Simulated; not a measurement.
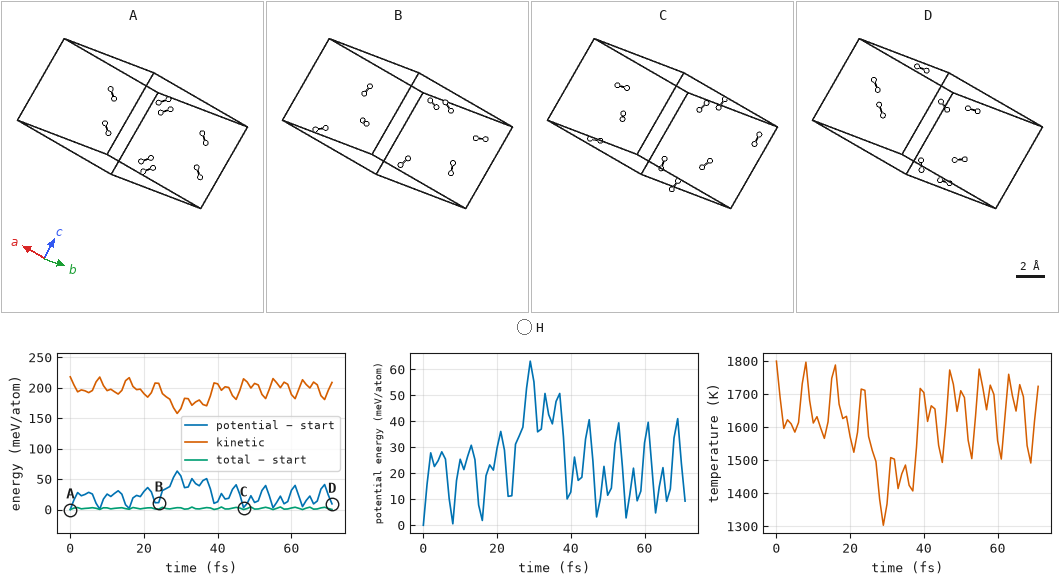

First-principles dynamics of a 16-atom cell of H (set up in P2_12_12_1), 71 fs long. Frames (A at 0 fs, B at 24 fs, C at 47 fs, D at 71 fs) and the history of the run. Style: ball-and-stick. Shown: the simulation cell, from a free direction. Atoms that leave the cell re-enter on the other side.

The calculation used DFT PBEsol, scalar-relativistic, plane waves, PAW. Run with plane-wave cutoff 420 eV; k-point mesh 2 × 2 × 2; Fermi-Dirac smearing 0.155 eV; volume 1.06 times that of the reference cell; constant energy (NVE); velocities drawn for 1800 K; time step 1 fs.

**What happens in this trajectory?**

The mean temperature in the second half is 1634 K (standard deviation 97 K). The potential energy in the second half lies on average 22.1 meV per atom above the first frame. The mean pressure there is 0.2 GPa. In the second half of the run the atoms are, in the root-mean-square, this far from where they began (common drift taken out): H 1.97 Å. The molecules turn and drift from their places. The total energy stays between −0.082 and 4.3 meV per atom of its start. A straight-line fit has a slope that amounts to −0.017 meV per atom over 71 fs (under 0.1 % of the mean kinetic energy), and the ripple about it is 8.9 % of the kinetic energy's fluctuation. That is tolerable for a short run, though not tight (an offset or drift over 2 % of the kinetic energy, or a ripple over 7 %). The time step of 1 fs is long for the fastest vibrations here (lightest element hydrogen).

The run took roughly 6 core-minutes on a shared host.
